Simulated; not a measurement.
TiAl

The calculation's input:

```
crystal:
  lattice:
    - [-2.8120068102, 0.0, 0.0]
    - [0.0, 4.8705386665, 0.0]
    - [1.4060034051, -2.4352693333, -4.5900455634]
  atoms:
    - { symbol: Ti, position: [0.4659228667, 0.5, 0.0] }
    - { symbol: Ti, position: [-0.0340771333, 0.0, 0.0] }
    - { symbol: Al, position: [0.8104550456, 0.0833333333, 0.5] }
    - { symbol: Al, position: [0.3104550456, 0.5833333333, 0.5] }
basis:
  ecutwfc: 520.0
kpoints:
  mp_grid: { grid: [16, 16, 16] }
hamiltonian:
  xc: lda
  pseudopotentials: { kind: paw, paw: { folder: soft_1 } }
scf:
  occupations: { method: gaussian, width: 0.15 }
output:
  forces: true
  stress: true
  eigenvalues: true
  write_density: true
  write_potential: true
  elf: true
  volumetric_format: npy
```

Run with:

```sh
dft run input.yaml --threads 2 --pin off --max-ram 4096MiB --backend cpu --events-out ev --progress --plain --runs-dir out
```

Space group Pm; a point of a scan over the structure, not its minimum; a cell that goes back to a database of computed crystals (as listed there, or changed since), not necessarily the ambient phase; not relaxed (largest force 0.6 eV/Å); computed without spin polarisation; PAW files of the earlier set (soft_1).

Level of theory: DFT LDA, scalar-relativistic, plane waves, PAW.

**What can the converged valence pseudo-density and electron localisation function tell about the bonding?**

Ti–Ti (2.81 Å): the density is about 0.22 e/Å³ at the midpoint; the ELF is about 0.25 at the midpoint: no shared electron pair shows on this line.

**Metal or insulator at this level of theory?**

It is gapless in this calculation (a metal or semimetal).

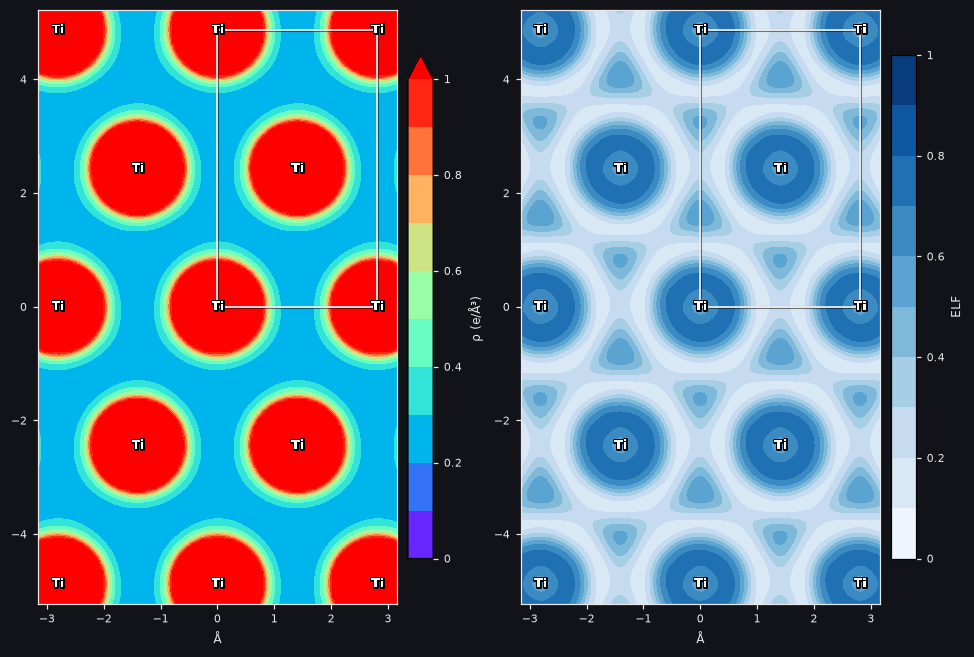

Computed valence pseudo-density and electron localisation function on the (001) plane of the calculation cell, in this order. 

Core electrons are frozen (PAW), and the valence fields are smoothed inside the atomic spheres.

Time and hardware: the LDA single point behind this (4 atoms in its input) took 3 min of wall time on 2 threads of Arm Neoverse N1, with a peak memory of 1.6 GiB. The host was shared with other jobs. The program was a development build.
